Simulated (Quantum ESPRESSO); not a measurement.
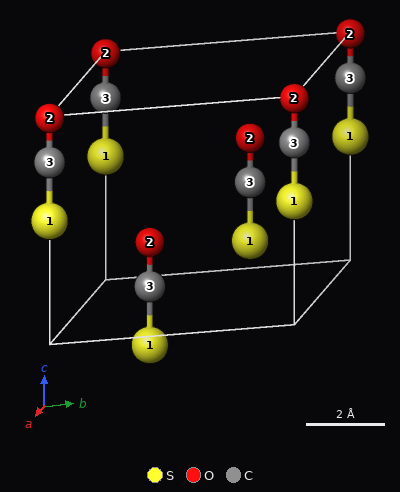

The structure as given in the input (ball-and-stick view of the cell 3 times as large as that of the calculation, set on its symmetry axes, seen slightly off an axis; atoms are numbered from 1 in the order of the input). Near neighbours in the crystal (not all of them lie inside the picture): S has 1 C at 1.57 Å; O has 1 C at 1.18 Å; C has 1 O at 1.18 Å and 1 S at 1.57 Å.

**CSO: single-point calculation (part 1 of 2)**

CSO (R3m, 3 atoms in the cell), computed with Kohn-Sham DFT of a periodic cell, LDA, GBRV 1.5 LDA, no spin polarisation (Quantum ESPRESSO 7.5).

The structure derives from a Materials Project entry. The volume is scaled by 1.02.

What the program printed
```
This program is part of the open-source Quantum ESPRESSO suite
     for quantum simulation of materials; please cite
         "P. Giannozzi et al., J. Phys.:Condens. Matter 21 395502 (2009);
         "P. Giannozzi et al., J. Phys.:Condens. Matter 29 465901 (2017);
         "P. Giannozzi et al., J. Chem. Phys. 152 154105 (2020);
          URL
     in publications or presentations arising from this work. More details at

     Message from routine setup:
     using ibrav=0 with symmetry is DISCOURAGED, use correct ibrav instead

     K-points division:     npool     =       2
     Subspace diagonalization in iterative solution of the eigenvalue problem:
     a serial algorithm will be used

     G-vector sticks info
     --------------------
     sticks:   dense  smooth     PW     G-vecs:    dense   smooth      PW
     Sum        1887     949    283                60365    21389    3573

     Using Slab Decomposition

     bravais-lattice index     =            0
     lattice parameter (alat)  =       8.1955  a.u.
     unit-cell volume          =     523.5270 (a.u.)^3
     number of atoms/cell      =            3
     number of atomic types    =            3
     number of electrons       =        16.00
     number of Kohn-Sham states=           14
     kinetic-energy cutoff     =      45.0000  Ry
     charge density cutoff     =     360.0000  Ry
     scf convergence threshold =      6.0E-10
     mixing beta               =       0.5000
     number of iterations used =            8  plain     mixing
     Exchange-correlation= SLA  PZ   NOGX NOGC
                           (   1   1   0   0   0   0   0)

     celldm(1)=   8.195500  celldm(2)=   0.000000  celldm(3)=   0.000000
     celldm(4)=   0.000000  celldm(5)=   0.000000  celldm(6)=   0.000000

     crystal axes: (cart. coord. in units of alat)
               a(1) = (   0.764561   0.441420   0.469675 )
               a(2) = (  -0.764561   0.441420   0.469675 )
               a(3) = (   0.000000  -0.882839   0.469675 )

     reciprocal axes: (cart. coord. in units 2 pi/alat)
               b(1) = (  0.653970  0.377570  0.709710 )
               b(2) = ( -0.653970  0.377570  0.709710 )
               b(3) = (  0.000000 -0.755139  0.709710 )

     PseudoPot. # 1 for S  read from file:
     s_lda_v1.4.uspp.F.UPF
     Pseudo is Ultrasoft + core correction, Zval =  6.0
     Generated by new atomic code, or converted to UPF format
     Using radial grid of  907 points,  6 beta functions with:
                l(1) =   0
                l(2) =   0
                l(3) =   1
                l(4) =   1
                l(5) =   2
                l(6) =   2
     Q(r) pseudized with  8 coefficients,  rinner =    1.300   1.300   1.300
                                                       1.300   1.300

     PseudoPot. # 2 for O  read from file:
     o_lda_v1.2.uspp.F.UPF
     Pseudo is Ultrasoft + core correction, Zval =  6.0
     Generated by new atomic code, or converted to UPF format
     Using radial grid of  737 points,  5 beta functions with:
                l(1) =   0
                l(2) =   0
                l(3) =   1
                l(4) =   1
                l(5) =   2
     Q(r) pseudized with  8 coefficients,  rinner =    0.900   0.900   0.900
                                                       0.900   0.900

     PseudoPot. # 3 for C  read from file:
     c_lda_v1.2.uspp.F.UPF
     Pseudo is Ultrasoft + core correction, Zval =  4.0
     Generated by new atomic code, or converted to UPF format
     Using radial grid of  721 points,  4 beta functions with:
                l(1) =   0
                l(2) =   0
                l(3) =   1
                l(4) =   1
     Q(r) pseudized with  8 coefficients,  rinner =    1.100   1.100   1.100

     atomic species   valence    mass     pseudopotential
     S                 6.00    32.06000     S ( 1.00)
     O                 6.00    15.99900     O ( 1.00)
     C                 4.00    12.01100     C ( 1.00)

      6 Sym. Ops. (no inversion) found

   Cartesian axes

     site n.     atom                  positions (alat units)
         1        S      tau(   1) = (  -0.0000000  -0.0000000   0.7622884  )
         2        O      tau(   2) = (  -0.0000000  -0.0000000   1.3970388  )
         3        C      tau(   3) = (   0.0000000  -0.0000000   1.1239838  )

     number of k points=    44  Fermi-Dirac smearing, width (Ry)=  0.0037
                       cart. coord. in units 2pi/alat
        k(    1) = (   0.0000000   0.0000000   0.0000000), wk =   0.0058309
        k(    2) = (   0.0000000  -0.1078770   0.1013872), wk =   0.0349854
        k(    3) = (   0.0000000  -0.2157541   0.2027744), wk =   0.0349854
        k(    4) = (   0.0000000  -0.3236311   0.3041616), wk =   0.0349854
        k(    5) = (  -0.0934243  -0.0539385   0.2027744), wk =   0.0349854
        k(    6) = (  -0.0934243  -0.1618156   0.3041616), wk =   0.0699708
        k(    7) = (  -0.0934243  -0.2696926   0.4055488), wk =   0.0699708
        k(    8) = (  -0.0934243   0.3775696  -0.2027744), wk =   0.0699708
        k(    9) = (  -0.0934243   0.2696926  -0.1013872), wk =   0.0699708
        k(   10) = (  -0.0934243   0.1618156   0.0000000), wk =   0.0349854
        k(   11) = (  -0.1868485  -0.1078770   0.4055488), wk =   0.0349854
        k(   12) = (  -0.1868485  -0.2157541   0.5069360), wk =   0.0699708
        k(   13) = (  -0.1868485   0.4315082  -0.1013872), wk =   0.0699708
        k(   14) = (  -0.1868485   0.3236311   0.0000000), wk =   0.0349854
        k(   15) = (  -0.2802728  -0.1618156   0.6083232), wk =   0.0349854
        k(   16) = (  -0.2802728   0.4854467   0.0000000), wk =   0.0349854
        k(   17) = (  -0.0000000   0.0000000   0.3041616), wk =   0.0116618
        k(   18) = (  -0.0000000  -0.1078770   0.4055488), wk =   0.0349854
        k(   19) = (  -0.0000000  -0.2157541   0.5069360), wk =   0.0349854
        k(   20) = (  -0.0000000   0.4315082  -0.1013872), wk =   0.0349854
        k(   21) = (  -0.0000000   0.3236311   0.0000000), wk =   0.0349854
        k(   22) = (  -0.0000000   0.2157541   0.1013872), wk =   0.0349854
        k(   23) = (  -0.0934243  -0.0539385   0.5069360), wk =   0.0349854
        k(   24) = (  -0.0934243  -0.1618156   0.6083232), wk =   0.0699708
        k(   25) = (  -0.0934243   0.4854467   0.0000000), wk =   0.0699708
        k(   26) = (  -0.0934243   0.3775696   0.1013872), wk =   0.0699708
        k(   27) = (  -0.0934243   0.2696926   0.2027744), wk =   0.0699708
        k(   28) = (  -0.1868485  -0.1078770   0.7097104), wk =   0.0349854
        k(   29) = (  -0.1868485   0.5393852   0.1013872), wk =   0.0699708
        k(   30) = (  -0.1868485   0.4315082   0.2027744), wk =   0.0699708
        k(   31) = (  -0.1868485   0.3236311   0.3041616), wk =   0.0699708
        k(   32) = (   0.3736970   0.2157541  -0.5069360), wk =   0.0349854
        k(   33) = (   0.3736970   0.1078770  -0.4055488), wk =   0.0699708
        k(   34) = (   0.2802728   0.1618156  -0.3041616), wk =   0.0349854
        k(   35) = (  -0.0000000   0.0000000   0.6083232), wk =   0.0116618
        k(   36) = (  -0.0000000  -0.1078770   0.7097104), wk =   0.0349854
        k(   37) = (  -0.0000000   0.5393852   0.1013872), wk =   0.0349854
        k(   38) = (  -0.0000000   0.4315082   0.2027744), wk =   0.0349854
        k(   39) = (  -0.0934243  -0.0539385   0.8110976), wk =   0.0349854
        k(   40) = (  -0.0934243   0.5933237   0.2027744), wk =   0.0699708
        k(   41) = (  -0.0934243   0.4854467   0.3041616), wk =   0.0699708
        k(   42) = (   0.4671213   0.2696926  -0.4055488), wk =   0.0349854
        k(   43) = (   0.0000000  -0.0000000   0.9124848), wk =   0.0116618
        k(   44) = (   0.0000000   0.6472623   0.3041616), wk =   0.0349854

     Dense  grid:    60365 G-vectors     FFT dimensions: (  50,  50,  50)

     Smooth grid:    21389 G-vectors     FFT dimensions: (  36,  36,  36)

     Initial potential from superposition of free atoms

     starting charge      15.9999, renormalised to      16.0000
     Starting wfcs are   12 randomized atomic wfcs +    2 random wfcs

     Self-consistent Calculation

     iteration #  1     ecut=    45.00 Ry     beta= 0.50
     Davidson diagonalization with overlap
     ethr =  1.00E-02,  avg # of iterations =  7.2

     total energy              =     -67.71322809 Ry
     estimated scf accuracy    <       0.32136624 Ry

     iteration #  2     ecut=    45.00 Ry     beta= 0.50
     Davidson diagonalization with overlap
     ethr =  2.01E-03,  avg # of iterations =  2.0

     total energy              =     -67.76737024 Ry
     estimated scf accuracy    <       0.32246940 Ry

     iteration #  3     ecut=    45.00 Ry     beta= 0.50
     Davidson diagonalization with overlap
     ethr =  2.01E-03,  avg # of iterations =  1.0

     total energy              =     -67.82299894 Ry
     estimated scf accuracy    <       0.00987939 Ry

     iteration #  4     ecut=    45.00 Ry     beta= 0.50
     Davidson diagonalization with overlap
     ethr =  6.17E-05,  avg # of iterations =  4.8

     total energy              =     -67.82434332 Ry
     estimated scf accuracy    <       0.00155025 Ry

     iteration #  5     ecut=    45.00 Ry     beta= 0.50
     Davidson diagonalization with overlap
     ethr =  9.69E-06,  avg # of iterations =  3.9

     total energy              =     -67.82463810 Ry
     estimated scf accuracy    <       0.00023004 Ry

     iteration #  6     ecut=    45.00 Ry     beta= 0.50
     Davidson diagonalization with overlap
     ethr =  1.44E-06,  avg # of iterations =  2.9

     total energy              =     -67.82467786 Ry
     estimated scf accuracy    <       0.00000620 Ry

     iteration #  7     ecut=    45.00 Ry     beta= 0.50
     Davidson diagonalization with overlap
     ethr =  3.87E-08,  avg # of iterations =  5.0

     total energy              =     -67.82468359 Ry
     estimated scf accuracy    <       0.00000049 Ry

     iteration #  8     ecut=    45.00 Ry     beta= 0.50
     Davidson diagonalization with overlap
     ethr =  3.07E-09,  avg # of iterations =  2.6

     total energy              =     -67.82468367 Ry
     estimated scf accuracy    <       0.00000004 Ry

     iteration #  9     ecut=    45.00 Ry     beta= 0.50
     Davidson diagonalization with overlap
     ethr =  2.67E-10,  avg # of iterations =  3.2

     total energy              =     -67.82468369 Ry
     estimated scf accuracy    <          3.3E-09 Ry

     iteration # 10     ecut=    45.00 Ry     beta= 0.50
     Davidson diagonalization with overlap
     ethr =  2.05E-11,  avg # of iterations =  2.9

     End of self-consistent calculation

          k = 0.0000 0.0000 0.0000 (  2643 PWs)   bands (ev):

   -22.8169 -15.2816  -8.4132  -6.1668  -6.1668  -6.1118  -2.2109  -2.2109
     2.7362   2.7362   3.1743   6.3201   9.3157   9.3157

          k = 0.0000-0.1079 0.1014 (  2670 PWs)   bands (ev):

   -22.8153 -15.2798  -8.3566  -6.2691  -6.1692  -6.1475  -2.2722  -2.1861
     2.7594   2.7804   3.5417   6.3017   8.9008   9.1937

          k = 0.0000-0.2158 0.2028 (  2677 PWs)   bands (ev):

   -22.8117 -15.2756  -8.2088  -6.5183  -6.2226  -6.1746  -2.4020  -2.1297
     2.8113   3.0093   4.3493   6.2644   8.2749   8.3326

          k = 0.0000-0.3236 0.3042 (  2671 PWs)   bands (ev):

   -22.8089 -15.2722  -8.0565  -6.7481  -6.2812  -6.1788  -2.4992  -2.0836
     2.8526   3.2352   5.3002   6.2055   7.2119   7.9014

          k =-0.0934-0.0539 0.2028 (  2673 PWs)   bands (ev):

   -22.8135 -15.2825  -8.2104  -6.4225  -6.2463  -6.1835  -2.2984  -2.1983
     2.8342   3.0115   3.8731   6.3338   8.3892   8.8159

          k =-0.0934-0.1618 0.3042 (  2674 PWs)   bands (ev):

   -22.8100 -15.2766  -8.0602  -6.6582  -6.3178  -6.2013  -2.3878  -2.1584
     2.9135   3.1979   4.6875   6.2202   7.6843   8.2864

          k =-0.0934-0.2697 0.4055 (  2670 PWs)   bands (ev):

   -22.8075 -15.2665  -8.0511  -6.7382  -6.3403  -6.2049  -2.4569  -2.1127
     2.8940   3.2626   5.6029   5.9543   7.1280   7.9181
```

Run time: the LDA single point behind this (3 atoms in its input) took 16 s of wall time on 2 MPI ranks of Arm Neoverse V2. Launch command: `OMP_NUM_THREADS=1 mpirun -n 2 pw.x -nk 2 -in pw.in > pw.out`. The host was shared with other jobs.
